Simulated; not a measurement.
Read the following structure.

```
Si C
1.0
     3.09194    0.00000    0.00000
    -1.54597    2.67770    0.00000
     0.00000    0.00000    4.87132
Si C
2 2
Cartesian
  0.0000 1.7851 2.4206
  1.5460 0.8926 4.8562
  0.0000 1.7851 4.2775
  1.5460 0.8926 1.8418
```

Work out the structure from the coordinates.

The formula is SiC. It belongs to space group P6_3mc (No. 186) and has a primitive hexagonal lattice. The structure is of the kind named wurtzite. The cell comprises 2 formula units: 2 Si, 2 C. Si sits among four C in a tetrahedral arrangement at 1.86 to 1.88 Å. C is linked to four Si in a tetrahedral arrangement at 1.86 to 1.88 Å. The bonds build a three-dimensional framework.

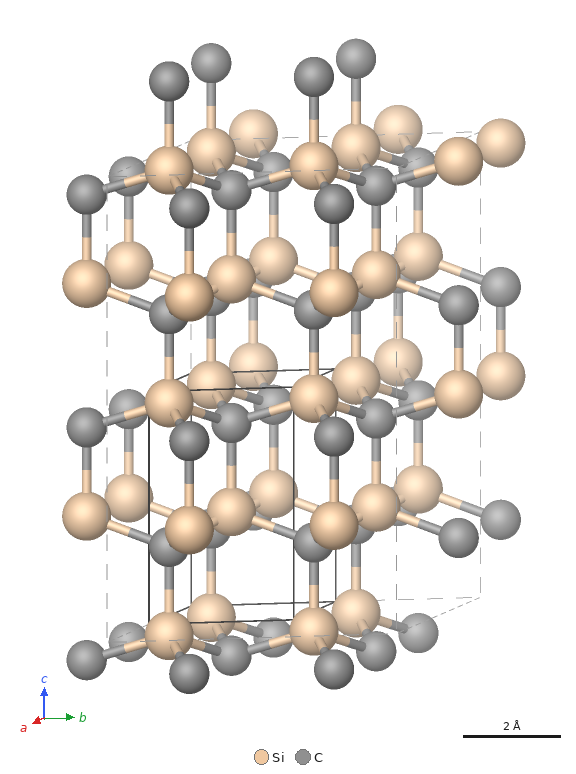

Shown here is a ball-and-stick view of the crystal, taken slightly off an axis. The solid box is one conventional unit cell, and 2×2×2 cells are shown. Outside the box, the atoms bonded to those within are drawn.

Its origin is a structure listed in the Materials Project. Later steps of the study changed the cell or its atoms. The atoms were relaxed in a fixed cell with DFT PBE, scalar-relativistic, plane waves, PAW.

At this level of theory the cell isn't at rest (compressed, at 9 GPa), so its distances can differ from those at equilibrium, the more so the softer the solid.

Cost: the PBE relaxation behind this (4 atoms in its input) needed 9 s of wall time on one thread of Intel Xeon 6975P-C (Granite Rapids), with a peak memory of 0.38 GiB. Launch command: `dft run input.yaml --threads 1 --pin off --max-ram 2560MiB --backend cpu --events-out ev --progress --plain --runs-dir out`. The host was shared, and the program was a development build.
